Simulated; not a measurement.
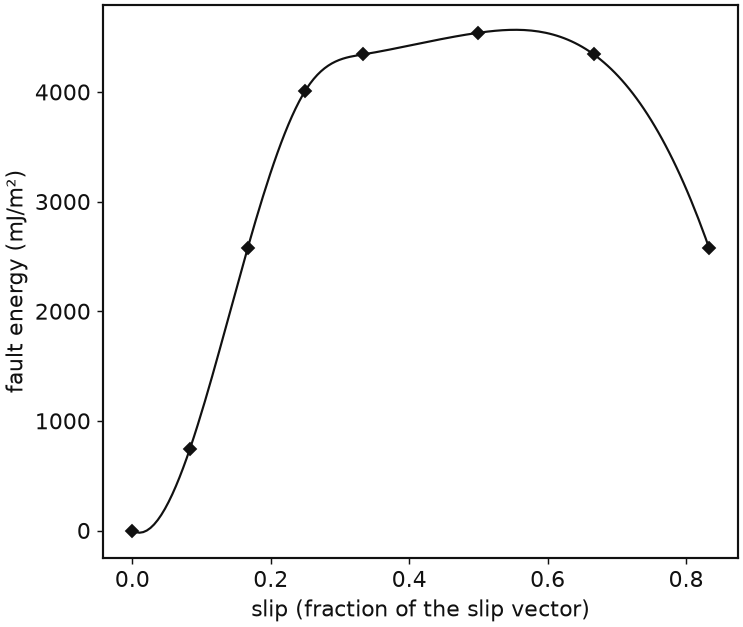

Plotted: fault energy against slip for TiAs, space group P6_3/mmc (No. 194).

Structure:
```yaml
crystal:
  lattice:
    - [1.80180, -3.12082, 0.00000]
    - [0.00000, 0.00000, -6.07771]
    - [10.81082, 6.24163, 0.00000]
  atoms:
    - { symbol: Ti, position: [0.00000, 0.50000, 0.87500] }
    - { symbol: Ti, position: [0.50000, 0.50000, 0.12500] }
    - { symbol: Ti, position: [0.00000, 0.50000, 0.37500] }
    - { symbol: Ti, position: [0.50000, 0.50000, 0.62500] }
    - { symbol: Ti, position: [0.00000, 0.00000, 0.87500] }
    - { symbol: Ti, position: [0.50000, 0.00000, 0.12500] }
    - { symbol: Ti, position: [0.00000, 0.00000, 0.37500] }
    - { symbol: Ti, position: [0.50000, 0.00000, 0.62500] }
    - { symbol: As, position: [0.00000, 0.25000, 0.04167] }
    - { symbol: As, position: [0.50000, 0.25000, 0.29167] }
    - { symbol: As, position: [0.00000, 0.25000, 0.54167] }
    - { symbol: As, position: [0.50000, 0.25000, 0.79167] }
    - { symbol: As, position: [0.50000, 0.75000, 0.95833] }
    - { symbol: As, position: [0.00000, 0.75000, 0.20833] }
    - { symbol: As, position: [0.50000, 0.75000, 0.45833] }
    - { symbol: As, position: [0.00000, 0.75000, 0.70833] }
```

How it was computed, with an electronic-structure code: rigid slide of a crystal across a plane by tilting cell vector c, one fault a cell, unrelaxed, by plane-wave density functional theory with PAW datasets, free energies less that of the undisturbed cell; scalar-relativistic. Level: PBEsol, no spin polarisation.

```csv
setting,value
wave cutoff,420 eV
k mesh,13×8×4
occupations,Gaussian
smearing width,0.15 eV
k shift,"(0, 0, 0) (mesh steps)"
start,relaxed
height of the cut,0 (fraction of cell vector c)
slip vector,"(0, 1) (multiples of cell vectors a and b)"
```

The points at slip 0.6667 and 0.8333 follow from computed ones by symmetry.

**How high is the barrier to slip, and is there a metastable fault?**

The highest fault energy among the points, the barrier to rigid slip along this vector, is 4540 mJ/m² at slip 0.5; no local minimum, hence no metastable fault, shows among the points.

Cost: 6 of the runs behind this (PBEsol single point; inputs of 16 atoms) needed 1.7 to 1.8 min of wall time each (median 1.8 min), on 2 threads of AMD EPYC 7B13 (Zen 3). Launch command: `dft run input.yaml --threads 2 --pin off --max-ram 5120MiB --backend cpu --events-out ev --progress --plain --runs-dir out`. The hosts were shared, so the times are rough. The program was a development build.
